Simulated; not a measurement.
## Ta4HN4: geometry relaxation (part 1 of 3)

Ta4HN4 (slab, 9 atoms in the cell), computed with DFT r2SCAN, scalar-relativistic, plane waves, PAW, no spin polarisation.

The structure derives from an entry of the Crystallography Open Database. The input holds or restrains some coordinates. It belongs to a series of runs on one base structure; here: H put at a hollow N-N site.

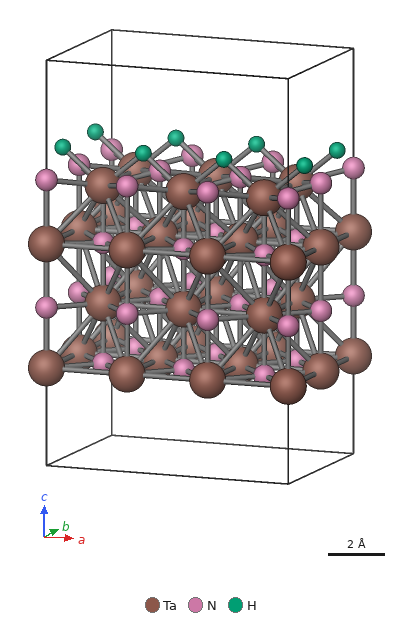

Figure 1. The structure as given in the input (ball-and-stick view of the 3 × 2 repeat of the cell, with the vacuum cut short, seen slightly off an axis). An atom can appear more than once, as a periodic image.

## The input
```yaml
crystal:
  lattice:
    - [3.1088180366, 0.0, 0.0]
    - [0.0, 3.1088180366, 0.0]
    - [0.0, 0.0, 25.5947989454]
  atoms:
    - { symbol: Ta, position: [0.0, 0.0, 0.3320987212] }
    - { symbol: "N", position: [0.5, 0.5, 0.3320987212] }
    - { symbol: Ta, position: [0.5, 0.5, 0.4179859485] }
    - { symbol: "N", position: [0.0, 0.0, 0.4179859485] }
    - { symbol: Ta, position: [0.0, 0.0, 0.5085974457] }
    - { symbol: "N", position: [0.5, 0.5, 0.5037446714] }
    - { symbol: Ta, position: [0.5, 0.5, 0.5852041044] }
    - { symbol: "N", position: [0.0, 0.0, 0.5993797773] }
    - { symbol: H, position: [1.0, 0.5, 0.63532458] }
basis:
  ecutwfc: 500
kpoints:
  mp_grid: { grid: [9, 9, 1] }
hamiltonian:
  xc: r2scan
scf:
  occupations: { method: gaussian, width: 0.1 }
output:
  forces: true
  eigenvalues: true
  write_density: true
  write_potential: true
  elf: true
  volumetric_format: npy
relax:
  adjacent_minimum: "off"
  f_tol: 0.03
  max_steps: 70
  constraints: [{ sites: [0, 1, 2, 3] }]
efield:
  axis: 3
  dipole_correction: true
  ramp_width: 0.04
```

Hardware: 2 threads of AMD EPYC (Zen 5), 176 GiB of memory available, shared host.

Run as:
```bash
dft run input.yaml --threads 2 --pin off --max-ram 5120MiB --backend cpu --events-out ev --progress --plain --runs-dir out
```

## Output
```
Engine: dft, x86_64-unknown-linux-gnu
Pseudopotentials: kind: paw
Pseudopotential: Ta, paw, valence charge 13, recommended cutoff 500 eV (meta_gga), Ta.paw
Pseudopotential: N, paw, valence charge 5, recommended cutoff 500 eV (meta_gga), N.paw
Pseudopotential: H, paw, valence charge 1, recommended cutoff 500 eV (meta_gga), H.paw
Functional definition: r2SCAN
  parameter k0 = 0.174
  parameter k1 = 0.065
  parameter a1 = 4.9479
  exchange = r2scan_x(k0 = k0, k1 = k1, a1 = a1)
  correlation = r2scan_c
Crystal: 9 atoms, lattice volume = 247.367 Å³
Basis set: ecut = 500 eV, 6273 PW (Γ), exchange–correlation on 96×96×768 points (64 copies of the dense FFT grid, shifted against one another)
Bands: 46, of which v1, the nominal top of the filled ones, is band 37 counted from 1 (36 counted from 0)
Symmetry: 4 space group operations
Space group: Pmm2 (ITA 25), of the structure as read, at distance tolerance 6.3e-5 Å
k-points: 25 of 81
Non-local potential: Ta, projectors of the file, l = 0: 3, l = 1: 2, l = 2: 2, l = 3: 1
Non-local potential: N, projectors of the file, l = 0: 2, l = 1: 2, l = 2: 1
Non-local potential: H, projectors of the file, l = 0: 2, l = 1: 1
PAW form: soft (Blöchl's): semilocal exchange-correlation on the pseudo side does not see the compensation charge
PAW frozen core: Ta, regenerated for the run's functional (the file was generated under x = pbe(κ = 0.804, μ = 0.2195149727645171), c = pbe(β = 0.06672455060314922))
PAW frozen core: N, regenerated for the run's functional (the file was generated under x = pbe(κ = 0.804, μ = 0.2195149727645171), c = pbe(β = 0.06672455060314922))
PAW one-centre angular grid: Ta, 590 points (default); XC on 160 Gauss nodes
PAW one-centre angular grid: N, 302 points (default); XC on 160 Gauss nodes
PAW one-centre angular grid: H, 302 points (default); XC on 160 Gauss nodes
Initial density: superposition of atomic densities (neutral atoms: chi_scale 0, normalization atom), corrected by the library's trained network
Initial wavefunctions: pseudopotential atomic-orbital guess
Functional: x = r2scan, c = r2scan; τ floored in thin density (d = 2e-4 eV/Å³)
SCF iter   1: F=—  HF=-41336.376809 eV  |F-HF|=—  |Δ(HF+E_count)|=         —  Δρ=8.45e-3  dr2=1.69e0  dr2_τ=4.50e-1  ethr=1.77e-3  p=-0.013 e·Å  D=-9.80e-3 V/Å  ΔV_dip=0.25 eV  dr2_dipole=8.75e-1  V_vac-E_F(+/−)=3.91/3.66 eV  ⟨swp⟩=9.4  Hψ=6187  notcnv=0
efield: sawtooth ramp at fractional position 0.9637 (placed from the atoms, in the widest stretch of the axis that holds none; the zero of the levels goes with the place), width 0.0400; the density the first Hamiltonian is built on has a dipole p = -0.013 e·Å; the dipole correction subtracts the counter field D = -9.80e-3 V/Å, which shifts the + side's vacuum level by +0.25 eV against the − side's; the planar-averaged density in the ramp window peaks in size at 6.9e-6 e/Å³
preconditioner: auto → LDOS  [metal: Δε(μ)=0.033 eV  Ē_g=9.745 eV  σ=0.100 eV  W_gap=0.18  n_scr=46 (ndim 8)  ℏωp=15.1 eV  f_vac=0.581  D(μ)=5.11/eV (n_scr^D=14)  β→1.0]
SCF iter   2: F=—  HF=-41336.566072 eV  |F-HF|=—  |Δ(HF+E_count)|=   1.89e-1  Δρ=2.90e-3  dr2=4.36e-2  dr2_τ=5.76e-3  ethr=1.77e-3  p=-0.049 e·Å  D=-3.61e-2 V/Å  ΔV_dip=0.92 eV  dr2_dipole=1.21e-2  V_vac-E_F(+/−)=4.39/3.47 eV  ⟨swp⟩=2.0  Hψ=1529  notcnv=0  defer=67
SCF iter   3: F=—  HF=-41336.570989 eV  |F-HF|=—  |Δ(HF+E_count)|=   4.92e-3  Δρ=1.04e-3  dr2=8.91e-3  dr2_τ=4.57e-4  ethr=5.97e-5  p=-0.044 e·Å  D=-3.23e-2 V/Å  ΔV_dip=0.83 eV  dr2_dipole=3.15e-3  V_vac-E_F(+/−)=4.39/3.56 eV  ⟨swp⟩=2.6  Hψ=2264  notcnv=0  defer=67
SCF iter   4: F=—  HF=-41336.572111 eV  |F-HF|=—  |Δ(HF+E_count)|=   1.12e-3  Δρ=3.23e-4  dr2=6.66e-4  dr2_τ=4.73e-5  ethr=1.22e-5  p=-0.046 e·Å  D=-3.33e-2 V/Å  ΔV_dip=0.85 eV  dr2_dipole=2.36e-6  V_vac-E_F(+/−)=4.42/3.56 eV  ⟨swp⟩=2.2  Hψ=1629  notcnv=0  defer=67
SCF iter   5: F=—  HF=-41336.572144 eV  |F-HF|=—  |Δ(HF+E_count)|=   3.28e-5  Δρ=1.07e-4  dr2=9.50e-5  dr2_τ=1.74e-6  ethr=9.12e-7  p=-0.045 e·Å  D=-3.29e-2 V/Å  ΔV_dip=0.84 eV  dr2_dipole=1.58e-5  V_vac-E_F(+/−)=4.43/3.58 eV  ⟨swp⟩=2.8  Hψ=1916  notcnv=0  defer=67
SCF iter   6: F=-41336.572171 eV  HF=-41336.572177 eV  |F-HF|=6.45e-6  |Δ(HF+E_count)|=   3.31e-5  Δρ=4.52e-5  dr2=1.64e-5  dr2_τ=5.08e-7  ethr=3.08e-8  p=-0.045 e·Å  D=-3.27e-2 V/Å  ΔV_dip=0.84 eV  dr2_dipole=7.51e-7  V_vac-E_F(+/−)=4.43/3.59 eV  ⟨swp⟩=26.6  Hψ=15156  notcnv=0
SCF 1 converged in 6 iterations: F = -41336.572171 eV  dr2 = 1.64e-5
  greatest PAW one-centre occupation: 0.998 electrons in one spin orbital (limit 2), on the Ta atom at site 4 (counted from 0), in its partial waves of l = 0
relax step   1: F+E_penalty+E_count = -41336.57217056 eV  Δ(F+E_penalty+E_count) = +0.000e0 eV  max|allowed force component| = 2.544e0 eV/Å  Δτ_max = 0.0000 Å  (6 SCF iters, dr2 threshold 2.25e-5 eV, accepted)
Initial density: handed on by an earlier stage of this run
Initial wavefunctions: those handed on with the density
iter 1 solved again at ethr=1.50e-3 eV; its pass at ethr=3.10e-3 eV (dr2=1.09e0 eV) is discarded
SCF iter   1: F=—  HF=-41337.205844 eV  |F-HF|=—  |Δ(HF+E_count)|=         —  Δρ=1.66e-2  dr2=1.11e0  dr2_τ=1.55e0  ethr=1.50e-3  p=-0.045 e·Å  D=-3.27e-2 V/Å  ΔV_dip=0.84 eV  dr2_dipole=1.76e-1  V_vac-E_F(+/−)=4.44/3.61 eV  ⟨swp⟩=1.5  Hψ=4845  notcnv=0  defer=36
efield: sawtooth ramp at fractional position 0.9637 (handed on by an earlier solve), width 0.0400; the density the first Hamiltonian is built on has a dipole p = -0.045 e·Å; the dipole correction subtracts the counter field D = -3.27e-2 V/Å, which shifts the + side's vacuum level by +0.84 eV against the − side's; the planar-averaged density in the ramp window peaks in size at 2.3e-6 e/Å³
preconditioner: auto → LDOS  [metal: Δε(μ)=0.039 eV  Ē_g=9.691 eV  σ=0.100 eV  W_gap=0.21  n_scr=46 (ndim 8)  ℏωp=15.1 eV  f_vac=0.574  D(μ)=5.87/eV (n_scr^D=28)  β→1.0]
SCF iter   2: F=—  HF=-41337.398769 eV  |F-HF|=—  |Δ(HF+E_count)|=   1.93e-1  Δρ=5.94e-3  dr2=1.82e-1  dr2_τ=3.18e-2  ethr=1.50e-3  p=-0.076 e·Å  D=-5.55e-2 V/Å  ΔV_dip=1.42 eV  dr2_dipole=4.17e-2  V_vac-E_F(+/−)=4.95/3.53 eV  ⟨swp⟩=3.4  Hψ=1858  notcnv=0  defer=36
SCF iter   3: F=—  HF=-41337.394765 eV  |F-HF|=—  |Δ(HF+E_count)|=   4.00e-3  Δρ=2.75e-3  dr2=3.67e-2  dr2_τ=3.67e-3  ethr=2.49e-4  p=-0.084 e·Å  D=-6.12e-2 V/Å  ΔV_dip=1.57 eV  dr2_dipole=3.76e-3  V_vac-E_F(+/−)=5.06/3.50 eV  ⟨swp⟩=2.7  Hψ=1991  notcnv=0  defer=51
SCF iter   4: F=—  HF=-41337.390151 eV  |F-HF|=—  |Δ(HF+E_count)|=   4.61e-3  Δρ=7.11e-4  dr2=1.75e-3  dr2_τ=4.92e-5  ethr=5.02e-5  p=-0.091 e·Å  D=-6.66e-2 V/Å  ΔV_dip=1.71 eV  dr2_dipole=2.03e-5  V_vac-E_F(+/−)=5.18/3.47 eV  ⟨swp⟩=2.1  Hψ=1593  notcnv=0  defer=64
SCF iter   5: F=—  HF=-41337.390274 eV  |F-HF|=—  |Δ(HF+E_count)|=   1.23e-4  Δρ=2.58e-4  dr2=3.11e-4  dr2_τ=1.14e-5  ethr=2.40e-6  p=-0.093 e·Å  D=-6.79e-2 V/Å  ΔV_dip=1.74 eV  dr2_dipole=4.09e-6  V_vac-E_F(+/−)=5.20/3.46 eV  ⟨swp⟩=3.2  Hψ=2178  notcnv=0  defer=64
SCF iter   6: F=-41337.390240 eV  HF=-41337.390260 eV  |F-HF|=2.05e-5  |Δ(HF+E_count)|=   1.31e-5  Δρ=9.26e-5  dr2=3.25e-5  dr2_τ=1.58e-6  ethr=1.37e-7  p=-0.093 e·Å  D=-6.81e-2 V/Å  ΔV_dip=1.74 eV  dr2_dipole=1.29e-6  V_vac-E_F(+/−)=5.21/3.47 eV  ⟨swp⟩=26.8  Hψ=15341  notcnv=0
SCF 2 converged in 6 iterations: F = -41337.390240 eV  dr2 = 3.25e-5
relax step   2: F+E_penalty+E_count = -41337.39023995 eV  Δ(F+E_penalty+E_count) = -8.181e-1 eV  max|allowed force component| = 2.350e0 eV/Å  Δτ_max = 0.1880 Å  (6 SCF iters, dr2 threshold 1.00e-4 eV, accepted)
iter 1 solved again at ethr=1.92e-3 eV; its pass at ethr=3.10e-3 eV (dr2=1.40e0 eV) is discarded
SCF iter   1: F=—  HF=-41337.568327 eV  |F-HF|=—  |Δ(HF+E_count)|=         —  Δρ=1.20e-2  dr2=1.36e0  dr2_τ=2.12e0  ethr=1.92e-3  p=-0.093 e·Å  D=-6.81e-2 V/Å  ΔV_dip=1.74 eV  dr2_dipole=3.81e-1  V_vac-E_F(+/−)=5.17/3.42 eV  ⟨swp⟩=1.2  Hψ=4992  notcnv=0  defer=44
efield: sawtooth ramp at fractional position 0.9637 (handed on by an earlier solve), width 0.0400; the density the first Hamiltonian is built on has a dipole p = -0.093 e·Å; the dipole correction subtracts the counter field D = -6.81e-2 V/Å, which shifts the + side's vacuum level by +1.74 eV against the − side's; the planar-averaged density in the ramp window peaks in size at 1.6e-6 e/Å³
preconditioner: auto → LDOS  [metal: Δε(μ)=0.021 eV  Ē_g=9.617 eV  σ=0.100 eV  W_gap=0.12  n_scr=46 (ndim 8)  ℏωp=15.1 eV  f_vac=0.570  D(μ)=5.45/eV (n_scr^D=16)  β→1.0]
SCF iter   2: F=—  HF=-41337.992425 eV  |F-HF|=—  |Δ(HF+E_count)|=   4.24e-1  Δρ=6.86e-3  dr2=1.29e-1  dr2_τ=2.59e-2  ethr=1.87e-3  p=-0.090 e·Å  D=-6.55e-2 V/Å  ΔV_dip=1.68 eV  dr2_dipole=4.14e-3  V_vac-E_F(+/−)=5.12/3.44 eV  ⟨swp⟩=2.7  Hψ=1750  notcnv=0  defer=47
SCF iter   3: F=—  HF=-41337.975246 eV  |F-HF|=—  |Δ(HF+E_count)|=   1.72e-2  Δρ=1.66e-3  dr2=1.20e-2  dr2_τ=1.97e-3  ethr=1.76e-4  p=-0.090 e·Å  D=-6.57e-2 V/Å  ΔV_dip=1.68 eV  dr2_dipole=8.02e-4  V_vac-E_F(+/−)=5.12/3.44 eV  ⟨swp⟩=2.5  Hψ=1967  notcnv=0  defer=73
SCF iter   4: F=—  HF=-41337.976149 eV  |F-HF|=—  |Δ(HF+E_count)|=   9.03e-4  Δρ=4.15e-4  dr2=1.37e-3  dr2_τ=8.90e-5  ethr=1.65e-5  p=-0.089 e·Å  D=-6.55e-2 V/Å  ΔV_dip=1.68 eV  dr2_dipole=4.07e-5  V_vac-E_F(+/−)=5.12/3.44 eV  ⟨swp⟩=2.3  Hψ=1793  notcnv=0  defer=84
SCF iter   5: F=—  HF=-41337.976372 eV  |F-HF|=—  |Δ(HF+E_count)|=   2.23e-4  Δρ=1.36e-4  dr2=1.29e-4  dr2_τ=6.39e-6  ethr=1.87e-6  p=-0.089 e·Å  D=-6.54e-2 V/Å  ΔV_dip=1.67 eV  dr2_dipole=4.91e-6  V_vac-E_F(+/−)=5.12/3.44 eV  ⟨swp⟩=2.2  Hψ=1775  notcnv=0  defer=84
SCF iter   6: F=-41337.976383 eV  HF=-41337.976405 eV  |F-HF|=2.17e-5  |Δ(HF+E_count)|=   3.30e-5  Δρ=4.82e-5  dr2=2.91e-5  dr2_τ=5.21e-7  ethr=1.37e-7  p=-0.089 e·Å  D=-6.52e-2 V/Å  ΔV_dip=1.67 eV  dr2_dipole=3.57e-7  V_vac-E_F(+/−)=5.11/3.44 eV  ⟨swp⟩=25.7  Hψ=15006  notcnv=0
SCF 3 converged in 6 iterations: F = -41337.976383 eV  dr2 = 2.91e-5
  greatest PAW one-centre occupation: 0.998 electrons in one spin orbital (limit 2), on the Ta atom at site 2 (counted from 0), in its partial waves of l = 0
relax step   3: F+E_penalty+E_count = -41337.97638310 eV  Δ(F+E_penalty+E_count) = -5.861e-1 eV  max|allowed force component| = 1.523e0 eV/Å  Δτ_max = 0.1949 Å  (6 SCF iters, dr2 threshold 1.00e-4 eV, accepted)
iter 1 solved again at ethr=2.22e-3 eV; its pass at ethr=3.10e-3 eV (dr2=1.62e0 eV) is discarded
SCF iter   1: F=—  HF=-41337.144152 eV  |F-HF|=—  |Δ(HF+E_count)|=         —  Δρ=1.29e-2  dr2=1.67e0  dr2_τ=5.46e0  ethr=2.22e-3  p=-0.089 e·Å  D=-6.52e-2 V/Å  ΔV_dip=1.67 eV  dr2_dipole=4.04e-1  V_vac-E_F(+/−)=5.27/3.60 eV  ⟨swp⟩=1.0  Hψ=5602  notcnv=0  defer=30
efield: sawtooth ramp at fractional position 0.9637 (handed on by an earlier solve), width 0.0400; the density the first Hamiltonian is built on has a dipole p = -0.089 e·Å; the dipole correction subtracts the counter field D = -6.52e-2 V/Å, which shifts the + side's vacuum level by +1.67 eV against the − side's; the planar-averaged density in the ramp window peaks in size at 1.4e-6 e/Å³
preconditioner: auto → LDOS  [metal: Δε(μ)=0.071 eV  Ē_g=9.430 eV  σ=0.100 eV  W_gap=0.36  n_scr=46 (ndim 8)  ℏωp=15.1 eV  f_vac=0.562  D(μ)=5.64/eV (n_scr^D=20)  β→1.0]
SCF iter   2: F=—  HF=-41338.075542 eV  |F-HF|=—  |Δ(HF+E_count)|=   9.31e-1  Δρ=4.77e-3  dr2=1.53e-1  dr2_τ=9.77e-3  ethr=2.22e-3  p=-0.092 e·Å  D=-6.71e-2 V/Å  ΔV_dip=1.72 eV  dr2_dipole=5.61e-2  V_vac-E_F(+/−)=5.27/3.56 eV  ⟨swp⟩=2.2  Hψ=1723  notcnv=0  defer=30
SCF iter   3: F=—  HF=-41338.081940 eV  |F-HF|=—  |Δ(HF+E_count)|=   6.40e-3  Δρ=1.62e-3  dr2=1.21e-2  dr2_τ=1.89e-3  ethr=2.09e-4  p=-0.089 e·Å  D=-6.48e-2 V/Å  ΔV_dip=1.66 eV  dr2_dipole=5.12e-4  V_vac-E_F(+/−)=5.18/3.52 eV  ⟨swp⟩=2.1  Hψ=1869  notcnv=0  defer=54
SCF iter   4: F=—  HF=-41338.082378 eV  |F-HF|=—  |Δ(HF+E_count)|=   4.37e-4  Δρ=4.68e-4  dr2=5.13e-3  dr2_τ=6.20e-5  ethr=1.66e-5  p=-0.088 e·Å  D=-6.40e-2 V/Å  ΔV_dip=1.64 eV  dr2_dipole=2.26e-3  V_vac-E_F(+/−)=5.17/3.53 eV  ⟨swp⟩=2.5  Hψ=1847  notcnv=0  defer=65
SCF iter   5: F=—  HF=-41338.082610 eV  |F-HF|=—  |Δ(HF+E_count)|=   2.33e-4  Δρ=1.68e-4  dr2=3.97e-4  dr2_τ=4.38e-6  ethr=7.03e-6  p=-0.087 e·Å  D=-6.36e-2 V/Å  ΔV_dip=1.63 eV  dr2_dipole=1.10e-4  V_vac-E_F(+/−)=5.16/3.53 eV  ⟨swp⟩=1.6  Hψ=1150  notcnv=0  defer=65
SCF iter   6: F=-41338.082667 eV  HF=-41338.082681 eV  |F-HF|=1.36e-5  |Δ(HF+E_count)|=   7.06e-5  Δρ=6.80e-5  dr2=2.99e-5  dr2_τ=1.52e-6  ethr=1.37e-7  p=-0.086 e·Å  D=-6.32e-2 V/Å  ΔV_dip=1.62 eV  dr2_dipole=6.29e-6  V_vac-E_F(+/−)=5.15/3.53 eV  ⟨swp⟩=25.1  Hψ=15036  notcnv=0
SCF 4 converged in 6 iterations: F = -41338.082667 eV  dr2 = 2.99e-5
  Residual-converged pass: ⟨swp⟩=1.1  Hψ=1253  notcnv=0  max |occ|·‖R‖ = 7.0e-9 eV (tolerance 1.0e-8 eV)  dr2=2.99e-5  dr2_τ=1.52e-6  dr2_onsite=1.18e-7  max |Δocc| = 3.0e-10
relax step   4: F+E_penalty+E_count = -41338.08266720 eV  Δ(F+E_penalty+E_count) = -1.063e-1 eV  max|allowed force component| = 1.715e0 eV/Å  Δτ_max = 0.1923 Å  (6 SCF iters, dr2 threshold 1.00e-4 eV, accepted)
iter 1 solved again at ethr=2.92e-3 eV; its pass at ethr=3.10e-3 eV (dr2=2.13e0 eV) is discarded
```

Timing: the r2SCAN relaxation behind this (9 atoms in its input) needed 2 min on 2 threads of AMD EPYC 9R45 (Zen 5). The machine was shared with other jobs. The program was a development build.
